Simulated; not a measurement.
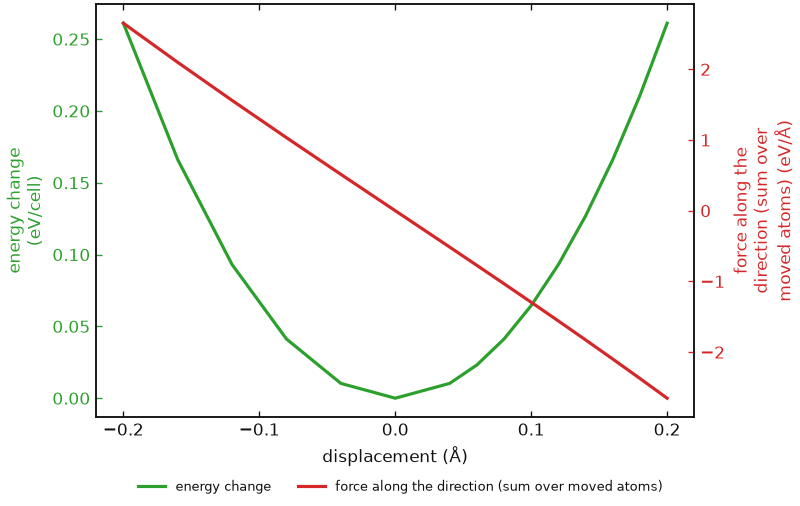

Plotted: energy change and force along the direction (sum over moved atoms) against displacement for Mo, space group Im-3m (No. 229).

Structure:
```yaml
crystal:
  lattice:
    - [-3.14200, -3.14200, 3.14200]
    - [-3.14200, 3.14200, -3.14200]
    - [3.14200, -3.14200, -3.14200]
  atoms:
    - { symbol: Mo, position: [0.50000, 0.50000, 0.50000] }
    - { symbol: Mo, position: [0.00000, 0.50000, 0.50000] }
    - { symbol: Mo, position: [0.50000, 0.00000, 0.50000] }
    - { symbol: Mo, position: [0.00000, 0.00000, 0.50000] }
    - { symbol: Mo, position: [0.50000, 0.50000, 0.00000] }
    - { symbol: Mo, position: [0.00000, 0.50000, 0.00000] }
    - { symbol: Mo, position: [0.50000, 0.00000, 0.00000] }
    - { symbol: Mo, position: [0.00000, 0.00000, 0.00000] }
```

Method: one atom of a crystal moved along a line, all else fixed, by plane-wave density functional theory with PAW datasets, free energies less that of the undisturbed cell; scalar-relativistic. Level: PBE, no spin polarisation.

wave cutoff 420 eV; k mesh 12×12×12; occupations Gaussian; smearing width 0.15 eV; k shift (0, 0, 0) (mesh steps); start as given; moved atom 1; direction (1, 0, 0) (Cartesian unit vector).

The points at displacement −0.16, −0.08, 0.04, 0.12 and 0.2 follow from computed ones by symmetry.

> Is the given structure stable along this path?

Yes: the energy rises on both sides of the starting structure, which is therefore a minimum along this path.

> What does the force along the direction (sum over moved atoms) do across the range?

It falls from 2.65 eV/Å at displacement −0.20 Å to −2.65 eV/Å at 0.20 Å, and changes sign near 0.00 Å.

> What does the calculation give for the harmonic force constant k (E = k x²/2 near the start)?

12.8 eV/Å².

Keep in mind: reference crystal is not relaxed.

Time and hardware: 10 of the runs behind this (PBE single point; inputs of 8 atoms) needed 12 to 50 s of wall time each (median 30 s), on 2 threads of Arm Neoverse V2 or virtual AMD Turin (Zen 5). Launch command: `dft run input.yaml --threads 2 --pin off --max-ram 5120MiB --backend cpu --events-out ev --progress --plain --runs-dir out`. The hosts were shared with other jobs. The program was a development build.
